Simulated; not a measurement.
# ZnCr2Se4: field-gradient calculation (part 1 of 3)

System: ZnCr2Se4 (Fd-3m, 14 atoms in the cell).
Method: DFT, PBE, plane waves, PAW, spin-polarised.

The structure derives from an entry of the Crystallography Open Database. Figures and captions count atoms from 1; the log counts them from 0 in places.

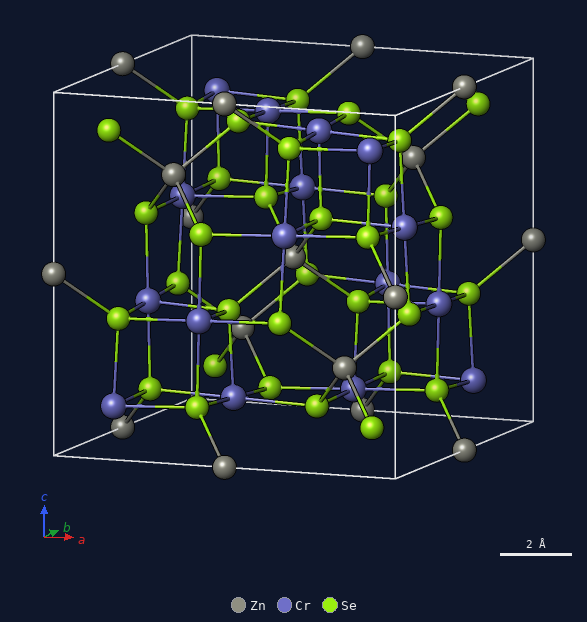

The input geometry (ball-and-stick view of the cell 4 times as large as that of the calculation, set on its symmetry axes, seen slightly off an axis). Near neighbours in the crystal (not all of them lie inside the picture): Zn has 4 Se at 2.44 Å; Cr has 6 Se at 2.51 Å; Se has 3 Cr at 2.51 Å and 1 Zn at 2.44 Å.

**The input**
```yaml
crystal:
  lattice:
    - [0.0, 5.22, 5.22]
    - [5.22, 0.0, 5.22]
    - [5.22, 5.22, 0.0]
  atoms:
    - { symbol: Zn, position: [0.5, 0.5, 0.5] }
    - { symbol: Zn, position: [0.75, 0.75, 0.75] }
    - { symbol: Cr, position: [0.125, 0.125, 0.125], spin: -3.0 }
    - { symbol: Cr, position: [0.625, 0.125, 0.125], spin: 3.0 }
    - { symbol: Cr, position: [0.125, 0.125, 0.625], spin: 3.0 }
    - { symbol: Cr, position: [0.125, 0.625, 0.125], spin: -3.0 }
    - { symbol: Se, position: [0.8849, 0.8849, 0.8849] }
    - { symbol: Se, position: [0.9047, 0.3651, 0.3651] }
    - { symbol: Se, position: [0.8849, 0.8849, 0.3453] }
    - { symbol: Se, position: [0.3651, 0.9047, 0.3651] }
    - { symbol: Se, position: [0.3453, 0.8849, 0.8849] }
    - { symbol: Se, position: [0.3651, 0.3651, 0.3651] }
    - { symbol: Se, position: [0.8849, 0.3453, 0.8849] }
    - { symbol: Se, position: [0.3651, 0.3651, 0.9047] }
magnetization:
  spin_polarized: true
kpoints:
  mp_grid: { grid: [8, 8, 8] }
scf:
  occupations: { method: fermi_dirac, width: 0.05 }
hamiltonian:
  xc: pbe
  pseudopotentials: { kind: paw }
output:
  forces: true
  stress: true
  populations: true
  efg:
    quadrupole_moments_barn: { Zn: 0.122, Cr: -0.15 }
    contact_densities: true
  write_density: true
  write_potential: true
  elf: true
  volumetric_format: npy
accuracy: medium
```

Run on 4 threads of Intel Xeon (Granite Rapids), 64 GiB of memory available, shared host.

Run as:
```bash
dft run input.yaml --threads 4 --pin off --max-ram 10240MiB --backend cpu --events-out ev --progress --plain --runs-dir out
```

**The program's output**
```
Engine: dft, x86_64-unknown-linux-gnu
Pseudopotentials: kind: paw
Pseudopotential: Zn, paw, valence charge 12, recommended cutoff 420 eV (normal), Zn.paw
Pseudopotential: Cr, paw, valence charge 14, recommended cutoff 420 eV (normal), Cr.paw
Pseudopotential: Se, paw, valence charge 16, recommended cutoff 420 eV (normal), Se.paw
Functional definition: PBE
  parameter kappa = 0.804
  parameter beta = 0.06672455060314922
  exchange = pbe_x(kappa = kappa, mu = beta*pi^2/3)
  correlation = pbe_c(beta = beta)
Crystal: 14 atoms, lattice volume = 284.473 Å³
Basis set: ecut = 420 eV, 5601 PW (Γ), exchange–correlation on 100×100×100 points (8 copies of the dense FFT grid, shifted against one another)
Bands: 132, of which v1, the nominal top of the filled ones, is band 104 counted from 1 (103 counted from 0)
Symmetry: 8 space group operations
Space group: Imma (ITA 74), of the structure as read, at distance tolerance 6.6e-5 Å
Magnetic group: BNS 141.555 (UNI 1215), of the structure as read, at distance tolerance 6.6e-5 Å
k-points: 95 of 512
Non-local potential: Zn, projectors of the file, l = 0: 2, l = 1: 2, l = 2: 3, l = 3: 1
Non-local potential: Cr, projectors of the file, l = 0: 3, l = 1: 2, l = 2: 3, l = 3: 1
Non-local potential: Se, projectors of the file, l = 0: 2, l = 1: 2, l = 2: 3, l = 3: 1
PAW form: soft (Blöchl's): semilocal exchange-correlation on the pseudo side does not see the compensation charge
PAW one-centre angular grid: Zn, 590 points (default); XC on 64 Gauss nodes
PAW one-centre angular grid: Cr, 590 points (default); XC on 64 Gauss nodes
PAW one-centre angular grid: Se, 590 points (default); XC on 64 Gauss nodes
Initial density: superposition of atomic densities (chi_scale 0.1, normalization cell, long waves kept (reshape's long-wave potential 0.01 eV rms))
Starting moments: Σ|m| = 12 μB on 4 of 14 sites
Starting magnetic order: altermagnet, d-wave, planar spin-momentum locking; spin-degenerate planes through Γ normal to [1 -1 -1], [1 1 -1] of the run's lattice
Initial wavefunctions: pseudopotential atomic-orbital guess
Functional: x = pbe(κ = 0.804, μ = 0.2195149727645171), c = pbe(β = 0.06672455060314922)
SCF iter   1: F=—  HF=-63911.898614 eV  |F-HF|=—  |Δ(HF+E_count)|=         —  Δρ=3.27e-2 (↑3.27e-2 ↓3.27e-2)  dr2=8.96e0  dr2_m=1.17e0  M=-0.000 μB ∫|m|=12.931 μB  β_m=0.30  ethr=3.10e-3  ⟨swp⟩=5.9  Hψ=86084  notcnv=0  defer=171
Mixer restart at iter 1: flushing history
preconditioner: auto → Resta (q_TF=auto, 2.590 Å⁻¹)  ε∞=6.1  [insulator: Δε(μ)=0.288 eV  Ē_g=9.512 eV  σ=0.050 eV  W_gap=0.89  n_scr=64 (ndim 8)  ℏωp=21.6 eV  f_vac=0.029  D(μ)=0.11/eV (n_scr^D=0)  ε∞_Penn≈6.1]
spin=Collinear: Resta preconditioning applied to the charge; magnetization (m = ρ↑ − ρ↓) channel mixes plain (no charge-response kernel on spin).
SCF iter   2: F=—  HF=-63910.395998 eV  |F-HF|=—  |Δ(HF+E_count)|=    1.50e0  Δρ=2.05e-2 (↑2.05e-2 ↓2.05e-2)  dr2=3.05e0  dr2_m=4.93e-1  M=0.000 μB ∫|m|=12.831 μB  β_m=0.49  ethr=3.10e-3  ⟨swp⟩=2.0  Hψ=33470  notcnv=0  defer=2720
SCF iter   3: F=—  HF=-63909.690503 eV  |F-HF|=—  |Δ(HF+E_count)|=   7.05e-1  Δρ=8.38e-3 (↑8.38e-3 ↓8.38e-3)  dr2=3.86e-1  dr2_m=8.24e-2  M=-0.000 μB ∫|m|=12.907 μB  β_m=0.57  ethr=1.47e-3  ⟨swp⟩=2.0  Hψ=32386  notcnv=0  defer=2720
SCF iter   4: F=—  HF=-63909.715229 eV  |F-HF|=—  |Δ(HF+E_count)|=   2.47e-2  Δρ=2.56e-3 (↑2.56e-3 ↓2.56e-3)  dr2=7.59e-2  dr2_m=4.35e-4  M=-0.000 μB ∫|m|=12.880 μB  β_m=0.74  ethr=1.86e-4  ⟨swp⟩=2.1  Hψ=38984  notcnv=0  defer=2836
SCF iter   5: F=—  HF=-63909.726158 eV  |F-HF|=—  |Δ(HF+E_count)|=   1.09e-2  Δρ=9.54e-4 (↑9.54e-4 ↓9.54e-4)  dr2=9.62e-3  dr2_m=2.80e-5  M=0.000 μB ∫|m|=12.874 μB  β_m=0.63  ethr=3.65e-5  ⟨swp⟩=2.0  Hψ=35164  notcnv=0  defer=2836
SCF iter   6: F=—  HF=-63909.722726 eV  |F-HF|=—  |Δ(HF+E_count)|=   3.43e-3  Δρ=5.87e-4 (↑5.87e-4 ↓5.87e-4)  dr2=4.41e-3  dr2_m=1.18e-4  M=0.000 μB ∫|m|=12.883 μB  β_m=0.74  ethr=4.62e-6  ⟨swp⟩=2.0  Hψ=33990  notcnv=0  defer=2836
SCF iter   7: F=—  HF=-63909.724787 eV  |F-HF|=—  |Δ(HF+E_count)|=   2.06e-3  Δρ=2.01e-4 (↑2.01e-4 ↓2.01e-4)  dr2=7.47e-4  dr2_m=5.49e-6  M=-0.000 μB ∫|m|=12.877 μB  β_m=0.76  ethr=2.12e-6  ⟨swp⟩=2.0  Hψ=36275  notcnv=0  defer=2826
SCF iter   8: F=—  HF=-63909.725238 eV  |F-HF|=—  |Δ(HF+E_count)|=   4.50e-4  Δρ=1.31e-4 (↑1.30e-4 ↓1.31e-4)  dr2=1.31e-4  dr2_m=1.69e-5  M=0.000 μB ∫|m|=12.874 μB  β_m=0.88  ethr=3.59e-7  ⟨swp⟩=2.0  Hψ=44082  notcnv=0  defer=2826
SCF iter   9: F=—  HF=-63909.725379 eV  |F-HF|=—  |Δ(HF+E_count)|=   1.42e-4  Δρ=6.63e-5 (↑6.63e-5 ↓6.55e-5)  dr2=4.75e-5  dr2_m=7.10e-7  M=-0.000 μB ∫|m|=12.873 μB  β_m=0.93  ethr=6.29e-8  ⟨swp⟩=2.0  Hψ=34202  notcnv=0  defer=2826
SCF iter  10: F=—  HF=-63909.725415 eV  |F-HF|=—  |Δ(HF+E_count)|=   3.62e-5  Δρ=7.93e-6 (↑7.93e-6 ↓6.96e-6)  dr2=7.00e-7  dr2_m=1.38e-8  M=0.000 μB ∫|m|=12.874 μB  β_m=0.96  ethr=2.28e-8  ⟨swp⟩=2.0  Hψ=36475  notcnv=0  defer=2826
SCF iter  11: F=—  HF=-63909.725417 eV  |F-HF|=—  |Δ(HF+E_count)|=   1.53e-6  Δρ=6.24e-6 (↑6.24e-6 ↓3.96e-6)  dr2=2.91e-7  dr2_m=8.76e-9  M=-0.000 μB ∫|m|=12.874 μB  β_m=0.91  ethr=3.36e-10  ⟨swp⟩=2.0  Hψ=35933  notcnv=0  defer=2826
SCF iter  12: F=—  HF=-63909.725417 eV  |F-HF|=—  |Δ(HF+E_count)|=   1.56e-7  Δρ=3.68e-6 (↑3.39e-6 ↓3.68e-6)  dr2=1.04e-7  dr2_m=6.34e-9  M=0.000 μB ∫|m|=12.874 μB  β_m=0.76  ethr=1.40e-10  ⟨swp⟩=2.0  Hψ=44671  notcnv=0  defer=2826
SCF iter  13: F=—  HF=-63909.725417 eV  |F-HF|=—  |Δ(HF+E_count)|=   2.25e-8  Δρ=1.29e-6 (↑1.29e-6 ↓1.13e-6)  dr2=1.61e-8  dr2_m=4.22e-10  M=-0.000 μB ∫|m|=12.874 μB  β_m=0.80  ethr=5.01e-11  ⟨swp⟩=2.0  Hψ=44381  notcnv=0  defer=2826
SCF iter  14: F=-63909.725417 eV  HF=-63909.725417 eV  |F-HF|=8.41e-9  |Δ(HF+E_count)|=   8.58e-9  Δρ=9.44e-7 (↑6.38e-7 ↓9.44e-7)  dr2=9.29e-9  dr2_m=1.15e-10  M=0.000 μB ∫|m|=12.874 μB  ethr=7.75e-12  ⟨swp⟩=11.4  Hψ=168075  notcnv=0
SCF 1 converged in 14 iterations: F = -63909.725417 eV  dr2 = 9.29e-9
  greatest PAW one-centre occupation: 1.000 electrons in one spin orbital (limit 2), on the Cr atom at site 4 (counted from 0), in its partial waves of l = 0
```

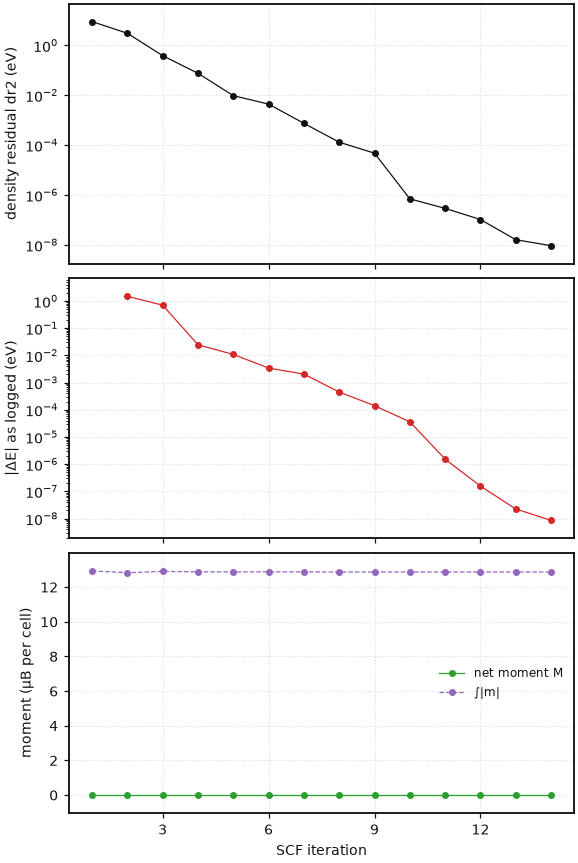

Convergence of the self-consistent field: density residual dr2, size of the energy change and magnetic moment against the SCF iteration. The residual falls at every step. The net moment stays at 0.0 μB per cell.

```
WARN: an SCF from ferromagnetic starting moments (0.00, 0.00, -3.00, -3.00, -3.00, -3.00, 0.00, 0.00, 0.00, 0.00, 0.00, 0.00, 0.00, 0.00 Bohr magnetons, atom by atom) was not made, by what the run has read of turns of its moments that order reads lower: the deck asks for what bars it, or types moments that do (magnetization.spin_polarized, in the input reference, names some of the keys), or the run goes by scf.lower_state_search: light, the default, which as a rule tries one only behind a close that has lost an order of both signs, or on which an open d or half-filled 4f shell of a PAW file has lost a moment that was set nearer to Hund's than to what is left; or, under a Hubbard U, one that names an f shell that the input leaves bare beside given moments, or a larger moment for a shell of low spin that is given one. standard, with a start from the atoms, tries one behind each close (in a relaxation, ahead of its steps or at their end). To set out from that order, type those moments (crystal.atoms[].spin; where shells were raised to Hund's moment, beside crystal.symmetry.detect: false) under scf.lower_state_search: light. The bands of the close that named these starting moments, or of the one ahead of a search that led to it (under cold or Methfessel-Paxton smearing those of the Gaussian ahead of it) read a cost of -112.64 meV for the turn to them, carried on from a small turn (-112.64 by the pairs of d shells alone)
SCF converged after 14 iterations
Magnetization: 0.0000 μB (104.0000 up, 104.0000 down)
Absolute magnetization: 12.8840 μB (∫|ρ↑−ρ↓|, with the PAW one-centre terms)
Spin contamination: 6.0976 ħ² per cell (⟨S²⟩ above its minimum at these occupations)
Per-site moments (μB) at R_I (Å): [(-8.995821788661462e-8, 1.0062294606970954), (-8.995821812424387e-8, 1.0062294606970952), (-2.67731611835845, 1.0357470926279577), (2.6773186963819438, 1.0357470926279577), (2.6773186963819424, 1.0357470926279577), (-2.67731611835845, 1.0357470926279577), (-0.018783327783828387, 1.0062294606970952), (0.01878312522552239, 1.0062294606970954), (0.018783125225523004, 1.0062294606970954), (-0.018783327783828106, 1.0062294606970954), (0.018783125225523188, 1.0062294606970954), (-0.018783327783828914, 1.0062294606970954), (-0.018783327783829348, 1.0062294606970954), (0.01878312522552248, 1.0062294606970954)]
Free energy (F): -63909.725417 eV
Harris-Foulkes:  -63909.725417 eV  (|F-HF|=8.41e-9)
Internal energy: -63909.725371 eV  (E = F + TS)
E sigma→0 (E₀):  -63909.725394 eV
Entropy (-TS):   -0.000046 eV (-0.003 meV/atom)
Fermi energy:    10.081435 eV
--- Per-component energies (eV) ---
  E_band       = -3859.648183
  E_kinetic    = 2584.542885
  E_local      = -29984.528047  (includes V_loc(G=0)·N_el)
  E_nonlocal   = -3211.412327
  E_hartree    = 14180.702733
  E_xc         = -1666.406648
  E_vxc        = -1601.502863  (∫ρ·V_xc dr)
  E_paw        = -23734.451762  (= ΣΔE_a)
  E_vpaw       = -8.156136  (= ΣTr[D̂ρ^β])
  E_aug_tail   = -0.004020  (compensation charges beyond the density's cutoff)
  E_ewald      = -22078.168185
  E_smearing   = -0.000046  (= −TS)
  E_closure    = 0.000000  (closes the sum)
  Σ components = -63909.725417   (vs F -63909.725417, Δ=0.00e0)
--- Forces (eV/Å), atoms counted from 1 ---
  atom   1  Zn     0.00000000     0.00000583    -0.00000000
  atom   2  Zn     0.00000000    -0.00000583    -0.00000000
  atom   3  Cr     0.00000000    -0.00000000     0.00000000
  atom   4  Cr     0.00000000     0.00000000     0.00000000
  atom   5  Cr     0.00000000     0.00000000     0.00000000
  atom   6  Cr     0.00000000    -0.00000000     0.00000000
  atom   7  Se    -0.06119155    -0.09511162    -0.06119155
  atom   8  Se     0.06119088    -0.09511290    -0.06119088
  atom   9  Se     0.06119088     0.09511290    -0.06119088
  atom  10  Se    -0.06119155     0.09511162    -0.06119155
  atom  11  Se    -0.06119088     0.09511290     0.06119088
  atom  12  Se     0.06119155     0.09511162     0.06119155
  atom  13  Se     0.06119155    -0.09511162     0.06119155
  atom  14  Se    -0.06119088    -0.09511290     0.06119088
  max |Σ_I F_I| component: 4.16e-17 eV/Å
--- Stress (GPa, compression-positive) ---
        2.978191       0.000000       0.000005
       -0.000000       3.158467       0.000000
        0.000005       0.000000       2.978191
  P = ⅓ Tr σ = 3.0383 GPa (30.383 kbar)
--- PAW observables at the nuclei: V_zz in 10²¹ V/m², potentials from the cell's mean, atoms counted from 1 ---
  atom   1  Zn V_zz =    -0.018880   η = 0.0003   by run symmetry: allowed   C_q = -0.0557 MHz
            electrostatic potential = -3943.741775 V   contact ρ = 166608.405586 e/Å³   contact ρ_s (e/Å³): all electrons -0.000011, valence -0.000010
  atom   2  Zn V_zz =    -0.018880   η = 0.0003   by run symmetry: allowed   C_q = -0.0557 MHz
            electrostatic potential = -3943.741775 V   contact ρ = 166608.405586 e/Å³   contact ρ_s (e/Å³): all electrons -0.000011, valence -0.000010
  atom   3  Cr V_zz =    +0.330106   η = 0.7304   by run symmetry: allowed   C_q = -1.1973 MHz
            electrostatic potential = -2858.138401 V   contact ρ = 76319.881990 e/Å³   contact ρ_s (e/Å³): all electrons +2.002219, valence -3.165403
  atom   4  Cr V_zz =    +0.330102   η = 0.7304   by run symmetry: allowed   C_q = -1.1973 MHz
            electrostatic potential = -2858.138776 V   contact ρ = 76319.881957 e/Å³   contact ρ_s (e/Å³): all electrons -2.002221, valence +3.165408
  atom   5  Cr V_zz =    +0.330102   η = 0.7304   by run symmetry: allowed   C_q = -1.1973 MHz
            electrostatic potential = -2858.138776 V   contact ρ = 76319.881957 e/Å³   contact ρ_s (e/Å³): all electrons -2.002221, valence +3.165408
  atom   6  Cr V_zz =    +0.330106   η = 0.7304   by run symmetry: allowed   C_q = -1.1973 MHz
            electrostatic potential = -2858.138401 V   contact ρ = 76319.881990 e/Å³   contact ρ_s (e/Å³): all electrons +2.002219, valence -3.165403
  atom   7  Se V_zz =    +6.937283   η = 0.0623   by run symmetry: allowed
            electrostatic potential = -4711.587810 V   contact ρ = 262874.176591 e/Å³   contact ρ_s (e/Å³): all electrons -0.260804, valence -0.210881
  atom   8  Se V_zz =    +6.937305   η = 0.0623   by run symmetry: allowed
            electrostatic potential = -4711.587817 V   contact ρ = 262874.176586 e/Å³   contact ρ_s (e/Å³): all electrons +0.260810, valence +0.210886
  atom   9  Se V_zz =    +6.937305   η = 0.0623   by run symmetry: allowed
            electrostatic potential = -4711.587817 V   contact ρ = 262874.176586 e/Å³   contact ρ_s (e/Å³): all electrons +0.260810, valence +0.210886
  atom  10  Se V_zz =    +6.937283   η = 0.0623   by run symmetry: allowed
            electrostatic potential = -4711.587810 V   contact ρ = 262874.176591 e/Å³   contact ρ_s (e/Å³): all electrons -0.260804, valence -0.210881
  atom  11  Se V_zz =    +6.937305   η = 0.0623   by run symmetry: allowed
            electrostatic potential = -4711.587817 V   contact ρ = 262874.176586 e/Å³   contact ρ_s (e/Å³): all electrons +0.260810, valence +0.210886
  atom  12  Se V_zz =    +6.937283   η = 0.0623   by run symmetry: allowed
            electrostatic potential = -4711.587810 V   contact ρ = 262874.176591 e/Å³   contact ρ_s (e/Å³): all electrons -0.260804, valence -0.210881
  atom  13  Se V_zz =    +6.937283   η = 0.0623   by run symmetry: allowed
            electrostatic potential = -4711.587810 V   contact ρ = 262874.176591 e/Å³   contact ρ_s (e/Å³): all electrons -0.260804, valence -0.210881
  atom  14  Se V_zz =    +6.937305   η = 0.0623   by run symmetry: allowed
            electrostatic potential = -4711.587817 V   contact ρ = 262874.176586 e/Å³   contact ρ_s (e/Å³): all electrons +0.260810, valence +0.210886
--- Band table (eV; the first three rows and the last of 190) ---
  k-point 0 ↑: bands = ["-62.9118", "-62.9113", "-60.0298", "-60.0293", "-37.6178", "-37.6175", "-37.6168", "-37.6164", "-37.6138", "-37.6137", "-37.6136", "-37.6133", "-37.6111", "-37.6108", "-37.6102", "-37.6101", "-37.6084", "-37.6071", "-37.6067", "-37.6059", "-37.6039", "-37.6032", "-37.6028", "-37.6020", "-37.5997", "-37.5994", "-37.5984", "-37.5983", "-37.5735", "-37.5729", "-37.5728", "-37.5721", "-37.5720", "-37.5718", "-37.5718", "-37.5716", "-37.5692", "-37.5687", "-37.5682", "-37.5681", "-37.5677", "-37.5675", "-37.5670", "-37.5664", "-34.3272", "-34.3204", "-34.2475", "-34.2453", "-34.2446", "-34.2388", "-31.4608", "-31.4502", "-31.4489", "-31.4471", "-31.4062", "-31.4030", "-4.4300", "-3.2250", "-2.9264", "-2.9160", "-2.9072", "-2.8044", "-2.7930", "-2.7823", "2.7640", "2.7661", "2.7675", "2.7921", "2.7939", "2.8091", "2.8107", "2.8116", "2.8642", "2.8656", "3.0022", "3.6910", "4.2072", "4.2558", "4.2934", "5.4626", "5.4660", "6.6606", "6.6714", "7.0026", "7.1946", "7.1984", "7.2134", "7.2233", "7.2362", "7.3949", "7.4222", "7.5650", "8.0341", "8.0351", "8.0361", "8.1877", "8.4885", "8.6076", "8.7714", "8.8239", "8.8362", "9.6558", "9.6590", "9.6621", "10.5142", "10.8984", "11.0045", "11.0964", "11.5258", "11.8280", "11.8435", "12.1388", "12.2160", "12.2803", "12.5014", "12.8715", "13.0158", "13.0257", "13.1209", "13.1637", "13.1692", "13.4777", "13.5377", "14.6820", "14.7191", "14.7404", "15.6403", "16.2267", "16.2769", "16.3262", "16.8060", "16.8486"]
```
